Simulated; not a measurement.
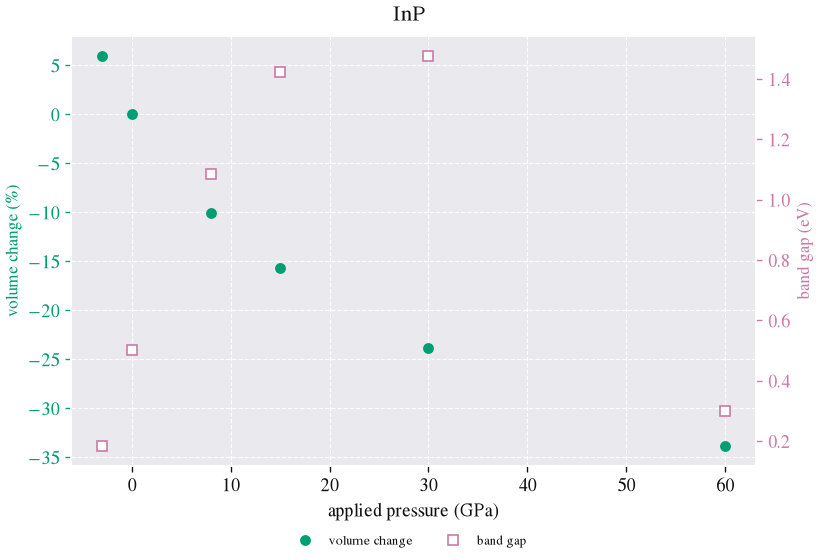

The figure shows the volume change and band gap against applied pressure for InP, space group P6_3mc (No. 186).

Cell as given: a = 4.206 Å, b = 4.206 Å, c = 6.905 Å, α = 90.00°, β = 90.00°, γ = 120.00°; 4 atoms.

Calculation: volume, enthalpy and cell of a crystal along a series of hydrostatic pressures at zero temperature, keeping its symmetry; changes are against the given cell; the k mesh follows the cell and the gap; plane waves with PAW datasets, Γ-centred k mesh. Level: PBE, no spin polarisation.

- wave cutoff: 420 eV
- occupations: Gaussian
- k mesh at zero pressure: 12×12×6
- smearing width at zero pressure: 0.02 eV

The point at applied pressure 3 GPa is left out of the plot. What does the calculation give there?

```csv
applied pressure (GPa),volume change (%),band gap (eV)
3,-4.43,0.754
```

Caveats: a crossing between the sampled k points may be missed.

Cost: 7 timed runs behind this (inputs of 4 atoms) needed 41 s to 3 min of wall time each (median 2 min), on one thread of Arm Neoverse N1 or Intel Xeon Platinum 8488C (Sapphire Rapids). For example: PBE cell relaxation, 41 s. The hosts were shared, and the program was a development build.
